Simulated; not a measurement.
# ZrSi2: element swaps in one structure, part 4 of 4

Aim: put other elements on the sites of ZrSi2 (Zr → Hf; Si → Ge, Zr → Hf), relax each crystal within the symmetry of the start, and see how size, gap and stability follow.

DFT PBE, scalar-relativistic, plane waves, PAW. Earlier steps stand in the parts before.

### 8 The relaxation (HfGe2)

Input file input.yaml:

```yaml
crystal:
  lattice:
    - [1.9252190277, -7.4559972224, 0.0]
    - [1.9252190277, 7.4559972224, 0.0]
    - [0.0, 0.0, 3.785181345]
  atoms:
    - { symbol: Hf, position: [0.8957545222, 0.1042454778, 0.75] }
    - { symbol: Hf, position: [0.1042454778, 0.8957545222, 0.25] }
    - { symbol: Ge, position: [0.5613973405, 0.4386026595, 0.75] }
    - { symbol: Ge, position: [0.4386026595, 0.5613973405, 0.25] }
    - { symbol: Ge, position: [0.2494712201, 0.7505287799, 0.75] }
    - { symbol: Ge, position: [0.7505287799, 0.2494712201, 0.25] }
basis:
  ecutwfc: 420
kpoints:
  mp_grid: { grid: [10, 10, 10] }
hamiltonian:
  xc: pbe
scf:
  occupations: { method: gaussian, width: 0.1 }
output:
  forces: true
  stress: true
  eigenvalues: true
relax:
  adjacent_minimum: "off"
  f_tol: 0.01
  max_steps: 60
  cell: { stress_tol: 0.1 }
```

The run is started by

```sh
$ dft run input.yaml --threads 1 --pin off --max-ram 2560MiB --backend cpu --events-out ev --progress --plain --runs-dir out
```

Log:

```text
Warning: RAYON_NUM_THREADS=1 ignored (pool sized by the plan → 1); use --threads N
Engine: dft, x86_64-unknown-linux-gnu
Pseudopotentials: kind: paw
Pseudopotential: Hf, paw, valence charge 26, recommended cutoff 420 eV (normal), Hf.paw
Pseudopotential: Ge, paw, valence charge 14, recommended cutoff 420 eV (normal), Ge.paw
Functional definition: PBE
  parameter kappa = 0.804
  parameter beta = 0.06672455060314922
  exchange = pbe_x(kappa = kappa, mu = beta*pi^2/3)
  correlation = pbe_c(beta = beta)
Crystal: 6 atoms, lattice volume = 108.668 Å³
Basis set: ecut = 420 eV, 2103 PW (Γ), exchange–correlation on 108×108×54 points (8 copies of the dense FFT grid, shifted against one another)
Bands: 65, of which v1, the nominal top of the filled ones, is band 54 counted from 1 (53 counted from 0)
Symmetry: 8 space group operations
Space group: Cmcm (ITA 63), of the structure as read, at distance tolerance 4.8e-5 Å
k-points: 186 of 1000
Non-local potential: Hf, projectors of the file, l = 0: 3, l = 1: 2, l = 2: 2, l = 3: 3
Non-local potential: Ge, projectors of the file, l = 0: 2, l = 1: 2, l = 2: 3, l = 3: 1
PAW form: soft (Blöchl's): semilocal exchange-correlation on the pseudo side does not see the compensation charge
PAW one-centre angular grid: Hf, 590 points (default); XC on 64 Gauss nodes
PAW one-centre angular grid: Ge, 590 points (default); XC on 64 Gauss nodes
Initial density: superposition of atomic densities (neutral atoms: chi_scale 0, normalization atom), corrected by the library's trained network
Initial wavefunctions: pseudopotential atomic-orbital guess
Functional: x = pbe(κ = 0.804, μ = 0.2195149727645171), c = pbe(β = 0.06672455060314922)
SCF iter   1: F=—  HF=-48625.459784 eV  |F-HF|=—  |Δ(HF+E_count)|=         —  Δρ=2.57e-3  dr2=1.53e-2  ethr=1.77e-3  ⟨swp⟩=5.8  Hψ=37324  notcnv=0  defer=28
preconditioner: auto → Kerker (q_TF=auto, 2.725 Å⁻¹)  [metal: Δε(μ)=0.026 eV  Ē_g=20.474 eV  σ=0.100 eV  W_gap=0.14  n_scr=44 (ndim 8)  ℏωp=36.3 eV  f_vac=0.000  D(μ)=1.70/eV (n_scr^D=4)]
SCF iter   2: F=—  HF=-48625.460502 eV  |F-HF|=—  |Δ(HF+E_count)|=   7.18e-4  Δρ=1.54e-3  dr2=6.28e-3  ethr=1.42e-5  ⟨swp⟩=2.0  Hψ=15885  notcnv=0  defer=30
SCF iter   3: F=—  HF=-48625.460801 eV  |F-HF|=—  |Δ(HF+E_count)|=   3.00e-4  Δρ=4.01e-4  dr2=5.90e-4  ethr=5.81e-6  ⟨swp⟩=2.0  Hψ=16279  notcnv=0  defer=30
SCF iter   4: F=—  HF=-48625.460514 eV  |F-HF|=—  |Δ(HF+E_count)|=   2.87e-4  Δρ=2.61e-4  dr2=2.14e-4  ethr=5.46e-7  ⟨swp⟩=2.0  Hψ=21500  notcnv=0  defer=30
SCF iter   5: F=—  HF=-48625.460479 eV  |F-HF|=—  |Δ(HF+E_count)|=   3.50e-5  Δρ=8.69e-5  dr2=1.46e-5  ethr=1.98e-7  ⟨swp⟩=3.0  Hψ=21683  notcnv=0  defer=30
SCF iter   6: F=—  HF=-48625.460409 eV  |F-HF|=—  |Δ(HF+E_count)|=   7.01e-5  Δρ=3.56e-5  dr2=3.15e-6  ethr=1.36e-8  ⟨swp⟩=2.0  Hψ=20006  notcnv=0  defer=30
SCF iter   7: F=—  HF=-48625.460409 eV  |F-HF|=—  |Δ(HF+E_count)|=   3.87e-8  Δρ=2.65e-5  dr2=1.25e-6  ethr=2.91e-9  ⟨swp⟩=2.0  Hψ=21365  notcnv=0  defer=30
SCF iter   8: F=-48625.460409 eV  HF=-48625.460409 eV  |F-HF|=8.99e-9  |Δ(HF+E_count)|=   7.19e-8  Δρ=7.04e-6  dr2=6.69e-8  ethr=9.26e-11  ⟨swp⟩=6.7  Hψ=52044  notcnv=0
SCF 1 converged in 8 iterations: F = -48625.460409 eV  dr2 = 6.69e-8
relax step   1: F+E_penalty+E_count = -48625.46040874 eV  Δ(F+E_penalty+E_count) = +0.000e0 eV  max|allowed force component| = 8.714e-2 eV/Å  Δτ_max = 0.0000 Å  P = +0.201 GPa  Ω = 108.668 Å³  (8 SCF iters, dr2 threshold 1.00e-7 eV, accepted)
Crystal: 6 atoms, lattice volume = 109.470 Å³
Basis set: ecut = 420 eV, 2119 PW (Γ), exchange–correlation on 108×108×54 points (8 copies of the dense FFT grid, shifted against one another)
Initial density: handed on by an earlier stage of this run
Initial wavefunctions: those handed on with the density
iter 1 solved again at ethr=4.73e-5 eV; its pass at ethr=3.10e-3 eV (dr2=5.11e-2 eV) is discarded
SCF iter   1: F=—  HF=-48625.467944 eV  |F-HF|=—  |Δ(HF+E_count)|=         —  Δρ=3.10e-3  dr2=5.13e-2  ethr=4.73e-5  ⟨swp⟩=1.3  Hψ=49667  notcnv=0
preconditioner: auto → Kerker (q_TF=auto, 2.722 Å⁻¹)  [metal: Δε(μ)=0.009 eV  Ē_g=20.470 eV  σ=0.100 eV  W_gap=0.05  n_scr=44 (ndim 8)  ℏωp=36.2 eV  f_vac=0.000  D(μ)=1.87/eV (n_scr^D=10)]
SCF iter   2: F=—  HF=-48625.463553 eV  |F-HF|=—  |Δ(HF+E_count)|=   4.39e-3  Δρ=1.91e-3  dr2=2.50e-2  ethr=4.73e-5  ⟨swp⟩=1.0  Hψ=12091  notcnv=0
SCF iter   3: F=—  HF=-48625.459710 eV  |F-HF|=—  |Δ(HF+E_count)|=   3.84e-3  Δρ=6.10e-4  dr2=1.36e-3  ethr=2.31e-5  ⟨swp⟩=2.0  Hψ=13365  notcnv=0
SCF iter   4: F=—  HF=-48625.459365 eV  |F-HF|=—  |Δ(HF+E_count)|=   3.45e-4  Δρ=3.95e-4  dr2=3.48e-4  ethr=1.26e-6  ⟨swp⟩=2.0  Hψ=20712  notcnv=0
SCF iter   5: F=—  HF=-48625.459165 eV  |F-HF|=—  |Δ(HF+E_count)|=   2.00e-4  Δρ=1.63e-4  dr2=3.91e-5  ethr=3.22e-7  ⟨swp⟩=2.0  Hψ=19211  notcnv=0
SCF iter   6: F=—  HF=-48625.459156 eV  |F-HF|=—  |Δ(HF+E_count)|=   8.79e-6  Δρ=7.66e-5  dr2=7.46e-6  ethr=3.62e-8  ⟨swp⟩=2.0  Hψ=19830  notcnv=0
SCF iter   7: F=—  HF=-48625.459157 eV  |F-HF|=—  |Δ(HF+E_count)|=   4.49e-7  Δρ=2.65e-5  dr2=9.43e-7  ethr=6.91e-9  ⟨swp⟩=2.0  Hψ=22153  notcnv=0
SCF iter   8: F=-48625.459157 eV  HF=-48625.459157 eV  |F-HF|=1.43e-9  |Δ(HF+E_count)|=   1.06e-7  Δρ=6.50e-6  dr2=5.86e-8  ethr=5.17e-10  ⟨swp⟩=5.3  Hψ=50315  notcnv=0
SCF 2 converged in 8 iterations: F = -48625.459157 eV  dr2 = 5.86e-8
relax step   2: F+E_penalty+E_count = -48625.45915683 eV  Δ(F+E_penalty+E_count) = +1.252e-3 eV  max|allowed force component| = 1.056e-1 eV/Å  Δτ_max = 0.0238 Å  P = -0.486 GPa  Ω = 109.470 Å³  energy of the carried Pulay correction = -1.925e-4 eV  (8 SCF iters, dr2 threshold 5.58e-7 eV, rejected (line search))
Crystal: 6 atoms, lattice volume = 108.942 Å³
Basis set: ecut = 420 eV, 2111 PW (Γ), exchange–correlation on 108×108×54 points (8 copies of the dense FFT grid, shifted against one another)
iter 1 solved again at ethr=1.95e-5 eV; its pass at ethr=3.10e-3 eV (dr2=2.10e-2 eV) is discarded
SCF iter   1: F=—  HF=-48625.466503 eV  |F-HF|=—  |Δ(HF+E_count)|=         —  Δρ=1.89e-3  dr2=2.11e-2  ethr=1.95e-5  ⟨swp⟩=1.2  Hψ=39195  notcnv=0
preconditioner: auto → Kerker (q_TF=auto, 2.724 Å⁻¹)  [metal: Δε(μ)=0.015 eV  Ē_g=20.460 eV  σ=0.100 eV  W_gap=0.08  n_scr=44 (ndim 8)  ℏωp=36.3 eV  f_vac=0.000  D(μ)=1.77/eV (n_scr^D=10)]
SCF iter   2: F=—  HF=-48625.464769 eV  |F-HF|=—  |Δ(HF+E_count)|=   1.73e-3  Δρ=1.17e-3  dr2=1.02e-2  ethr=1.95e-5  ⟨swp⟩=1.0  Hψ=12091  notcnv=0
SCF iter   3: F=—  HF=-48625.463513 eV  |F-HF|=—  |Δ(HF+E_count)|=   1.26e-3  Δρ=4.92e-4  dr2=7.16e-4  ethr=9.48e-6  ⟨swp⟩=2.0  Hψ=16926  notcnv=0
SCF iter   4: F=—  HF=-48625.463077 eV  |F-HF|=—  |Δ(HF+E_count)|=   4.36e-4  Δρ=2.97e-4  dr2=1.91e-4  ethr=6.63e-7  ⟨swp⟩=2.0  Hψ=22140  notcnv=0
SCF iter   5: F=—  HF=-48625.463045 eV  |F-HF|=—  |Δ(HF+E_count)|=   3.13e-5  Δρ=8.97e-5  dr2=1.20e-5  ethr=1.77e-7  ⟨swp⟩=2.0  Hψ=13500  notcnv=0
SCF iter   6: F=—  HF=-48625.463044 eV  |F-HF|=—  |Δ(HF+E_count)|=   1.75e-6  Δρ=3.59e-5  dr2=1.81e-6  ethr=1.11e-8  ⟨swp⟩=2.0  Hψ=20685  notcnv=0
SCF iter   7: F=—  HF=-48625.462970 eV  |F-HF|=—  |Δ(HF+E_count)|=   7.35e-5  Δρ=2.11e-5  dr2=4.94e-7  ethr=1.68e-9  ⟨swp⟩=2.0  Hψ=22156  notcnv=0
SCF iter   8: F=—  HF=-48625.462970 eV  |F-HF|=—  |Δ(HF+E_count)|=   2.00e-7  Δρ=4.93e-6  dr2=3.79e-8  ethr=4.58e-10  ⟨swp⟩=2.0  Hψ=21783  notcnv=0
SCF iter   9: F=—  HF=-48625.462970 eV  |F-HF|=—  |Δ(HF+E_count)|=   4.15e-9  Δρ=2.09e-6  dr2=4.77e-9  ethr=3.51e-11  ⟨swp⟩=2.0  Hψ=22141  notcnv=0
SCF iter  10: F=—  HF=-48625.462970 eV  |F-HF|=—  |Δ(HF+E_count)|=  3.27e-10  Δρ=1.25e-6  dr2=1.45e-9  ethr=4.41e-12  ⟨swp⟩=2.0  Hψ=20658  notcnv=0
SCF iter  11: F=—  HF=-48625.462970 eV  |F-HF|=—  |Δ(HF+E_count)|=   1.82e-9  Δρ=2.91e-7  dr2=1.47e-10  ethr=1.00e-12  ⟨swp⟩=3.0  Hψ=51998  notcnv=0
SCF iter  12: F=-48625.462970 eV  HF=-48625.462970 eV  |F-HF|=1.46e-11  |Δ(HF+E_count)|=  4.37e-11  Δρ=1.53e-7  dr2=3.34e-11  ethr=1.00e-12  ⟨swp⟩=4.0  Hψ=41591  notcnv=0
the search or the solves at the SCF's close seem to have found levels that the self-consistency loop had missed (the run counts 1). By its estimate they hold under 1e-12 electrons; where the run keeps them, the occupations were computed again with them
SCF 3 converged in 12 iterations: F = -48625.462970 eV  dr2 = 3.34e-11
relax step   3: F+E_penalty+E_count = -48625.46296998 eV  Δ(F+E_penalty+E_count) = -2.561e-3 eV  max|allowed force component| = 3.536e-3 eV/Å  Δτ_max = 0.0110 Å  P = -0.037 GPa  Ω = 108.942 Å³  energy of the carried Pulay correction = -6.583e-5 eV  (12 SCF iters, accepted)
Initial wavefunctions: pseudopotential atomic-orbital guess (no wavefunctions were taken with the density)
iter 1 solved again at ethr=1.28e-8 eV; its pass at ethr=3.10e-3 eV (dr2=1.38e-5 eV) is discarded
SCF iter   1: F=—  HF=-48625.462529 eV  |F-HF|=—  |Δ(HF+E_count)|=         —  Δρ=3.44e-4  dr2=2.65e-6  ethr=1.28e-8  ⟨swp⟩=3.0  Hψ=71070  notcnv=0
preconditioner: auto → Kerker (q_TF=auto, 2.724 Å⁻¹)  [metal: Δε(μ)=0.008 eV  Ē_g=20.469 eV  σ=0.100 eV  W_gap=0.04  n_scr=44 (ndim 8)  ℏωp=36.3 eV  f_vac=0.000  D(μ)=1.78/eV (n_scr^D=10)]
SCF iter   2: F=—  HF=-48625.462915 eV  |F-HF|=—  |Δ(HF+E_count)|=   3.86e-4  Δρ=1.75e-4  dr2=6.85e-7  ethr=2.45e-9  ⟨swp⟩=1.0  Hψ=12090  notcnv=0
SCF iter   3: F=—  HF=-48625.463040 eV  |F-HF|=—  |Δ(HF+E_count)|=   1.25e-4  Δρ=2.17e-6  dr2=3.05e-9  ethr=6.35e-10  ⟨swp⟩=1.2  Hψ=12123  notcnv=0
SCF iter   4: F=-48625.463040 eV  HF=-48625.463040 eV  |F-HF|=6.55e-11  |Δ(HF+E_count)|=   3.39e-9  Δρ=4.10e-7  dr2=8.68e-11  ethr=1.00e-12  ⟨swp⟩=5.7  Hψ=52318  notcnv=0
SCF 4 converged in 4 iterations: F = -48625.463040 eV  dr2 = 8.68e-11
relax step   4: F+E_penalty+E_count = -48625.46303998 eV  Δ(F+E_penalty+E_count) = -6.999e-5 eV  max|allowed force component| = 3.500e-3 eV/Å  Δτ_max = 0.0000 Å  P = -0.037 GPa  Ω = 108.942 Å³  stress off target by 6.04e-2 GPa  SCF on the basis re-selected at this cell (its energy is not comparable with the rows above)  (4 SCF iters)
basis re-selected at this cell: Δ(F+E_penalty+E_count) = -6.999e-5 eV, ΔP = +0.000 GPa vs the last step (what re-selecting the basis moved, of the pressure what is left beyond the Pulay correction that the steps carried, after the strain that the cell walked since its last selection, with what the two solves' SCF thresholds leave and, on support functions, any second-order correction that the steps lacked; it is no measure of the basis error at this ecutwfc). This SCF's stress stands 6.04e-2 GPa from its target on what of the cell is left free (relax.cell.stress_tol is 1.00e-1 GPa) and its largest allowed force component is 3.50e-3 eV/Å (relax.f_tol is 1.00e-2 eV/Å): within both
SCF converged after 4 iterations
Free energy (F): -48625.463040 eV
Harris-Foulkes:  -48625.463040 eV  (|F-HF|=6.55e-11)
Internal energy: -48625.454129 eV  (E = F + TS)
E sigma→0 (E₀):  -48625.458585 eV
Entropy (-TS):   -0.008911 eV (-1.485 meV/atom)
Fermi energy:    16.359463 eV
--- Per-component energies (eV) ---
  E_band       = -313.028683
  E_kinetic    = 1294.296440
  E_local      = -18806.319513  (includes V_loc(G=0)·N_el)
  E_nonlocal   = -817.829699
  E_hartree    = 8603.047982
  E_xc         = -904.662877
  E_vxc        = -794.459104  (∫ρ·V_xc dr)
  E_paw        = -21929.561050  (= ΣΔE_a)
  E_vpaw       = 1605.186521  (= ΣTr[D̂ρ^β])
  E_aug_tail   = 0.001341  (compensation charges beyond the density's cutoff)
  E_ewald      = -16064.426754
  E_smearing   = -0.008911  (= −TS)
  E_closure    = -0.000000  (closes the sum)
  Σ components = -48625.463040   (vs F -48625.463040, Δ=0.00e0)
--- Forces (eV/Å), atoms counted from 1 ---
  atom   1  Hf     0.00000000     0.00050176    -0.00000000
  atom   2  Hf    -0.00000000    -0.00050176     0.00000000
  atom   3  Ge    -0.00000000    -0.00349958     0.00000000
  atom   4  Ge     0.00000000     0.00349958    -0.00000000
  atom   5  Ge     0.00000000    -0.00194185     0.00000000
  atom   6  Ge    -0.00000000     0.00194185    -0.00000000
  max |Σ_I F_I| component: 4.34e-19 eV/Å
--- Stress (GPa, compression-positive) ---
       -0.029760      -0.000000       0.000000
       -0.000000      -0.019783       0.000000
        0.000000       0.000000      -0.060427
  P = ⅓ Tr σ = -0.0367 GPa (-0.367 kbar)
--- Band table (eV; the first three rows and the last of 186) ---
  k-point 0: bands = ["-46.1180", "-46.1153", "-14.8483", "-14.8092", "-14.7990", "-14.7749", "-14.7690", "-14.7549", "-8.5100", "-8.4656", "-8.4637", "-8.3934", "-8.3911", "-8.3758", "-8.3648", "-8.3452", "-8.3324", "-8.3153", "-8.3059", "-8.2866", "-8.2787", "-8.2663", "-8.2633", "-8.2125", "-8.1927", "-8.1920", "-8.1513", "-8.1297", "3.4831", "3.8810", "3.8825", "3.8857", "3.8868", "3.8887", "3.8887", "3.8921", "3.8931", "3.8940", "3.8956", "3.8972", "3.8991", "3.9031", "3.9047", "5.3812", "7.3636", "11.9330", "13.3721", "13.4616", "13.5072", "13.5756", "14.1584", "14.2527", "14.2601", "16.1148", "17.7983", "18.0379", "18.1255", "18.2645", "18.3724", "18.3837", "18.5974", "18.8092", "20.0104", "20.2505", "20.3083"]
  k-point 1: bands = ["-46.1178", "-46.1152", "-14.8464", "-14.8087", "-14.7991", "-14.7856", "-14.7668", "-14.7626", "-8.5069", "-8.4623", "-8.4562", "-8.3938", "-8.3931", "-8.3712", "-8.3646", "-8.3442", "-8.3372", "-8.3137", "-8.3038", "-8.2862", "-8.2750", "-8.2644", "-8.2620", "-8.2157", "-8.1947", "-8.1938", "-8.1540", "-8.1386", "3.5945", "3.8822", "3.8831", "3.8859", "3.8869", "3.8887", "3.8889", "3.8913", "3.8939", "3.8948", "3.8948", "3.8983", "3.8991", "3.9027", "3.9044", "5.4700", "7.4737", "11.2622", "12.5568", "13.5437", "13.5715", "13.9444", "14.1559", "14.2216", "14.6272", "16.5792", "16.9837", "17.5464", "17.6630", "18.0078", "18.4409", "18.9574", "19.1819", "19.2675", "20.1635", "20.4058", "20.6703"]
  k-point 2: bands = ["-46.1172", "-46.1150", "-14.8423", "-14.8074", "-14.8073", "-14.7993", "-14.7812", "-14.7680", "-8.4977", "-8.4530", "-8.4341", "-8.3991", "-8.3941", "-8.3661", "-8.3580", "-8.3496", "-8.3394", "-8.3101", "-8.2991", "-8.2854", "-8.2647", "-8.2591", "-8.2578", "-8.2253", "-8.2004", "-8.1991", "-8.1640", "-8.1617", "3.8450", "3.8811", "3.8856", "3.8871", "3.8877", "3.8885", "3.8902", "3.8932", "3.8953", "3.8960", "3.8971", "3.8991", "3.8994", "3.9019", "3.9811", "5.7357", "7.7658", "10.0429", "11.3570", "13.5701", "13.7626", "14.1151", "14.1329", "14.2858", "15.1921", "16.1566", "16.9432", "17.3255", "17.3434", "17.4245", "18.6194", "19.3858", "19.5013", "19.8003", "20.3757", "20.8163", "21.3246"]
  k-point 185: bands = ["-46.1150", "-46.1150", "-14.8603", "-14.8603", "-14.8020", "-14.8020", "-14.7873", "-14.7873", "-8.4436", "-8.4436", "-8.4047", "-8.4047", "-8.3839", "-8.3839", "-8.3128", "-8.3128", "-8.3032", "-8.3032", "-8.2887", "-8.2887", "-8.2860", "-8.2860", "-8.2308", "-8.2308", "-8.2291", "-8.2291", "-8.2090", "-8.2090", "3.8764", "3.8764", "3.8833", "3.8833", "3.8880", "3.8880", "3.8902", "3.8902", "3.8982", "3.8982", "3.8989", "3.8989", "3.9031", "3.9031", "6.5406", "6.5406", "6.8919", "6.8919", "12.1529", "12.1529", "13.2753", "13.2753", "14.1066", "14.1066", "15.7663", "15.7663", "16.1792", "16.1792", "18.7523", "18.7523", "19.0291", "19.0291", "19.7671", "19.7671", "20.3561", "20.3561", "22.2468"]
--- Relaxed structure (3 steps of the walk, 2 accepted, 1 SCFs on fresh bases) ---
  F+E_penalty+E_count = -48625.46303998 eV   max|allowed force component| = 3.500e-3 eV/Å   (the final SCF, on the basis selected at the relaxed cell)
  cell:  # Å, volume = 108.9418 Å³
    - [1.9179432239238292, -7.488340687955013, 1.9287474289420696e-19]
    - [1.9179432239238292, 7.488340687955013, 1.928747428942083e-19]
    - [3.792118549737238e-19, 3.4372319359715742e-34, 3.7926550603741447]
  atoms:
    - { symbol: Hf, position: [0.895180823245681, 0.10481917675431901, 0.7499999999999999] }
    - { symbol: Hf, position: [0.10481917675431901, 0.895180823245681, 0.24999999999999997] }
    - { symbol: Ge, position: [0.5611077466428689, 0.43889225335713106, 0.7499999999999999] }
    - { symbol: Ge, position: [0.43889225335713106, 0.5611077466428689, 0.24999999999999997] }
    - { symbol: Ge, position: [0.25020982901692485, 0.7497901709830752, 0.7499999999999999] }
    - { symbol: Ge, position: [0.7497901709830752, 0.25020982901692485, 0.24999999999999997] }
```

Wall time 5.4 min (1 thread of Intel Xeon Platinum 8175M at 2.50GHz (Skylake/Cascade Lake), shared host); peak memory 1.1 GiB.

Relaxation path:

| step | E - E(step 1) (eV/cell) | largest force component (eV/Å) | pressure (GPa) | volume (Å³) |
| --- | --- | --- | --- | --- |
| 1 | 0.0000 | 0.0871 | 0.20 | 108.67 |
| 2 | 0.0013 | 0.1056 | -0.49 | 109.47 |
| 3 | -0.0026 | 0.0035 | -0.04 | 108.94 |
| 4 | -0.0026 | 0.0035 | -0.04 | 108.94 |

Step 1 is the start. Step 4 repeats the geometry before it on a plane-wave basis chosen anew for that cell, so its energy need not be comparable with the rows above. Step 2 was tried and not accepted.

Lengths and angles in the start's conventional setting:

|  | before | after | change |
| --- | --- | --- | --- |
| a (Å) | 3.850 | 3.836 | -0.4 % |
| b (Å) | 14.912 | 14.977 | +0.4 % |
| c (Å) | 3.785 | 3.793 | +0.2 % |
| volume (Å³/atom) | 18.11 | 18.16 | +0.3 % |
| shortest distance (Å) | 2.633 | 2.636 | +0.1 % |
| space group (0.01 Å) | Cmcm | Cmcm | same |

Forces and stress were held to the start's 8 operations: a distortion of lower symmetry was not tested.

### 9 Comparison

| swap | formula | volume (Å³/atom) | a (Å) | b (Å) | c (Å) | gap (eV) | space group | ΔH_f (eV/atom) |
| --- | --- | --- | --- | --- | --- | --- | --- | --- |
| none | ZrSi2 | 16.80 | 7.623 | 7.623 | 3.679 | metal | Cmcm (63) | -0.666 |
| Zr → Hf | HfSi2 | 16.39 | 7.527 | 7.527 | 3.660 | metal | Cmcm (63) | -0.563 |
| Si → Ge, Zr → Hf | HfGe2 | 18.16 | 7.730 | 7.730 | 3.793 | metal | Cmcm (63) | -0.469 |

Lengths are those of the computed cell. ΔH_f is taken against the elements in their standard states, computed with the same functional; temperature and zero-point motion are left out.

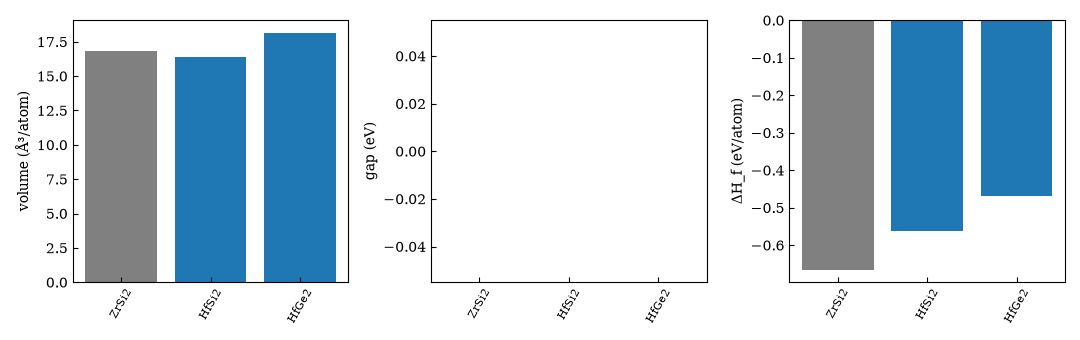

Volume, gap and formation energy of each crystal; the start is grey.

### 10 Results

The summary covers parts 1 to 4.

| quantity | value |
| --- | --- |
| Zr → Hf (HfSi2) | 16.39 Å³/atom, gap none (metal), ΔH_f -0.56 eV/atom |
| Si → Ge, Zr → Hf (HfGe2) | 18.16 Å³/atom, gap none (metal), ΔH_f -0.47 eV/atom |

The volume per atom runs from -2.4 % (HfSi2) to +8.1 % (HfGe2) against the relaxed parent. All of them are metals at this level. ZrSi2 has the lowest formation energy in this structure (-0.67 eV/atom). A negative value alone does not show stability: other structures and competing compounds were not computed. The runs treat Hf without spin-orbit coupling.
